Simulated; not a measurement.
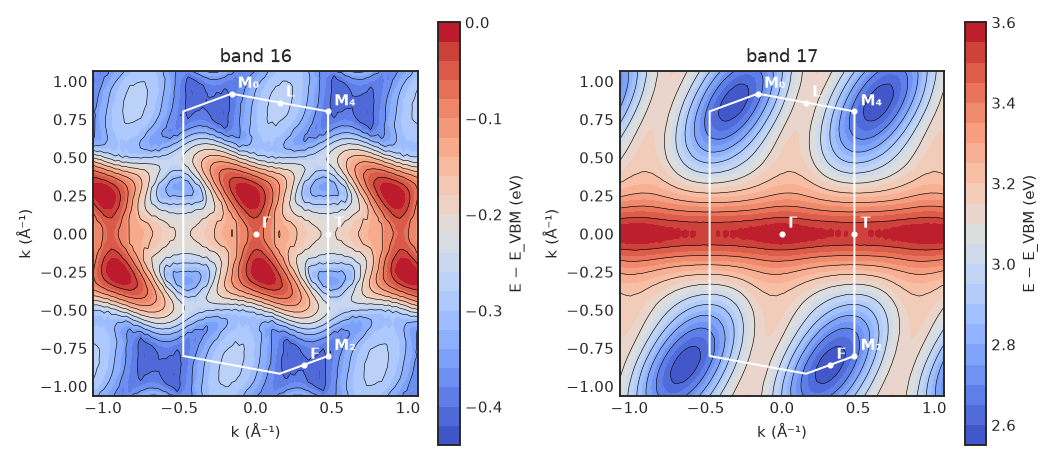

Two bands of NaLaS2 (R-3m) over the plane through Γ, T and L: the highest mostly filled and the lowest mostly empty one.

Computed with DFT PBE, scalar-relativistic, plane waves, PAW; levels and slopes on a dense k mesh at the converged density. No spin polarisation. Mesh 18×18×18, interpolated with the band slopes. The geometry was not relaxed. The cell comes from a database of computed structures, not from a measurement.

### Give both levels and their distance at the named points.

| point | lower band (eV) | upper band (eV) | distance (eV) |
| --- | --- | --- | --- |
| Γ | −0.06 | 3.60 | 3.66 |
| T | −0.20 | 3.56 | 3.76 |
| L | −0.26 | 3.14 | 3.40 |
| F | −0.40 | 2.56 | 2.96 |

### Where are the band edges of the whole zone?

The valence band has six equivalent maxima on the Γ–S₀ line, nearly flat in one direction, with masses 0.95 and 1.21 mₑ across; the conduction band has three equivalent minima at F, principal masses 0.50, 0.54 and 1.92 mₑ. The gap is indirect, 2.56 eV at this level of theory, which underestimates gaps and can reorder valleys that lie close.

Spin-orbit coupling, left out here, can change the gap, its kind, the place of the band edges and the masses, since the compound holds La.

Time and hardware: the run behind this (4 atoms in its input) took 73 s of wall time on one thread of Arm Neoverse V2, with a peak memory of 0.84 GiB. The command was `dft run input.yaml --threads 1 --pin off --max-ram 3072MiB --backend cpu --events-out ev --progress --plain --runs-dir out`. The host was shared, so the time is rough. The program was a development build.
